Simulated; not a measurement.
```yaml
crystal:
  lattice:
    - [5.72614, 0.00000, 0.00000]
    - [-2.86307, 4.95898, 0.00000]
    - [0.00000, 0.00000, 7.06890]
  atoms:
    - { symbol: Ba, position: [0.00000, 0.00000, 0.00495] }
    - { symbol: Ba, position: [0.66667, 0.33333, 0.33829] }
    - { symbol: Ba, position: [0.33333, 0.66667, 0.67162] }
    - { symbol: Ti, position: [0.33333, 0.66667, 0.18585] }
    - { symbol: Ti, position: [0.00000, 0.00000, 0.51919] }
    - { symbol: Ti, position: [0.66667, 0.33333, 0.85252] }
    - { symbol: O, position: [0.17021, 0.34042, 0.31819] }
    - { symbol: O, position: [0.83687, 0.67375, 0.65152] }
    - { symbol: O, position: [0.50354, 0.00708, 0.98485] }
    - { symbol: O, position: [0.17021, 0.82979, 0.31819] }
    - { symbol: O, position: [0.83687, 0.16313, 0.65152] }
    - { symbol: O, position: [0.50354, 0.49646, 0.98485] }
    - { symbol: O, position: [0.65958, 0.82979, 0.31819] }
    - { symbol: O, position: [0.32625, 0.16313, 0.65152] }
    - { symbol: O, position: [0.99292, 0.49646, 0.98485] }
```

Space group R3m; computed without spin polarisation.

Level of theory: DFT PBE, scalar-relativistic, plane waves, PAW.

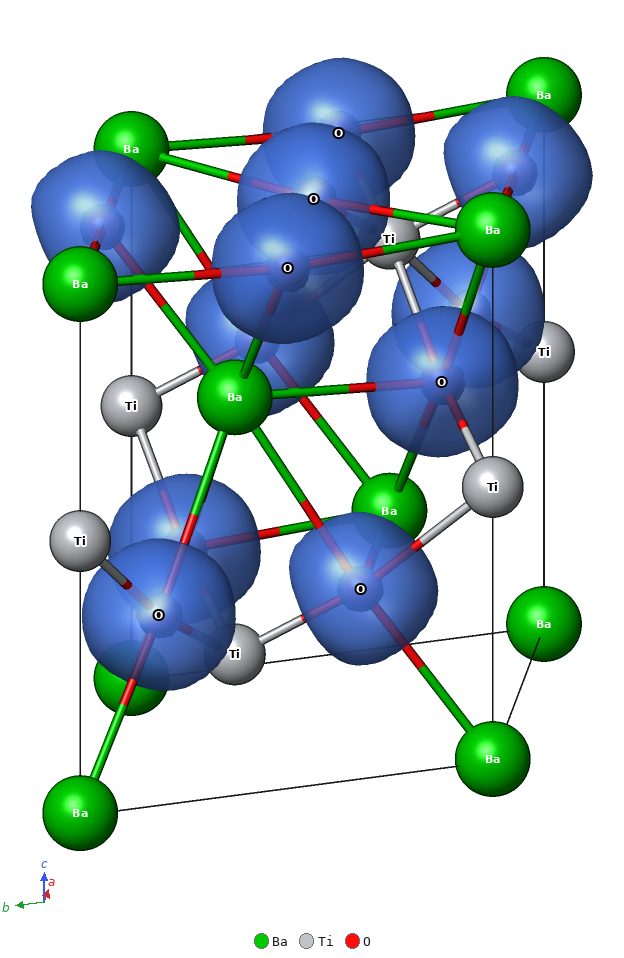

BaTiO₃. Isosurface of the ELF at 0.6 (blue), seen at an oblique angle. Core shells and regions of very low density are left out. Sticks mark near contacts.

Core electrons are frozen (PAW), and the valence fields are smoothed inside the atomic spheres.

Where are the electrons localised?

Answer. At this value the surface marks out nine regions wrapped around O (the valence shell of each), counted in one cell of 15 atoms. Regions shared between cells count once. Profiles from the grid: Ti–O (1.87 Å): the ELF peaks at about 0.80 in the valence shell of O, 0.6 Å from its nucleus, and is about 0.25 at the midpoint (no localised pair shows between them). Ba–O (2.78 Å): the ELF is about 0.15 at the midpoint: a largely ionic contact.

Does the calculation give a band gap?

Answer. It is gapped, with a Kohn–Sham gap of 2.6 eV at the computed k-points, an upper bound to the gap of this method.
